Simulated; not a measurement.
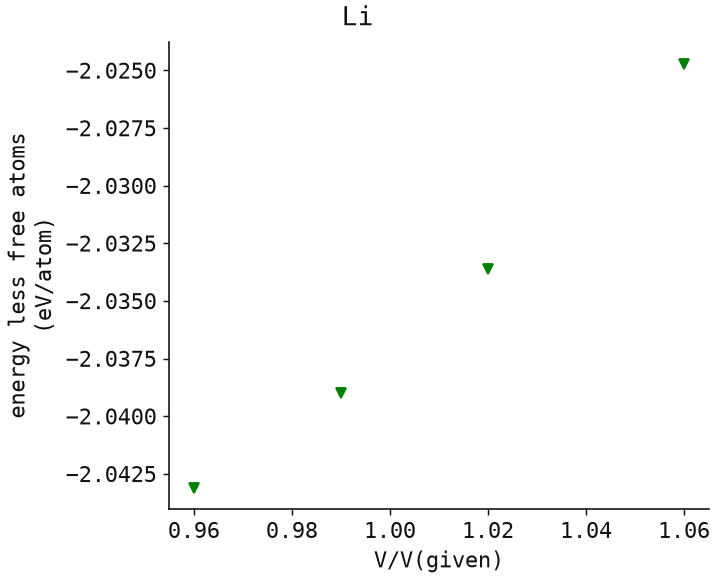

The figure shows the energy less free atoms against V/V(given) for Li, space group R-3m (No. 166).

Structure:
```
CELL_PARAMETERS angstrom
1.55050 0.89520 7.58830
-1.55050 0.89520 7.58830
0.00000 -1.79040 7.58830
ATOMIC_POSITIONS crystal
Li 0.00000 0.00000 0.00000
Li 0.22200 0.22200 0.22200
Li 0.77800 0.77800 0.77800
```

How it was computed, with an electronic-structure code: periodic Kohn-Sham DFT of a crystal at fixed atoms, scaled to the stated factor times the given cell; pressure positive in compression, energy less spherical unpolarised free atoms. Level: LDA.

```csv
setting,value
method,all-electron LAPW
relativity,scalar
k mesh,12×12×12
occupations,Fermi–Dirac
smearing width,0.08 eV
basis error target,1 (meV/atom)
nucleus,Gaussian
```

V(given) is 21.07 Å³/atom.

From this curve and the settings, what does the calculation give for the pressure at the same points?

The pressure falls from −0.852 GPa at V/V(given) 0.96 to −1.851 GPa at 1.06.

```csv
V/V(given),pressure (GPa)
0.96,-0.852
0.99,-1.202
1.02,-1.506
1.06,-1.851
```

Limits of the calculation: the volumes run don't bracket the minimum of the energy, so any equilibrium value is extrapolated; the atomic fractions, and in a volume scan the shape, are frozen while scaling, which makes layered, chain and framework solids too stiff.

Run times: 4 timed runs behind this (inputs of 3 atoms) took 6.8 to 7.3 s of wall time each, on one thread of Arm Neoverse V1. Launch command: `dft run input.yaml --threads 1 --pin off --max-ram 4096MiB --backend cpu --events-out ev --progress --plain --runs-dir out`. The hosts were shared, so the times are rough. The program was a development build.
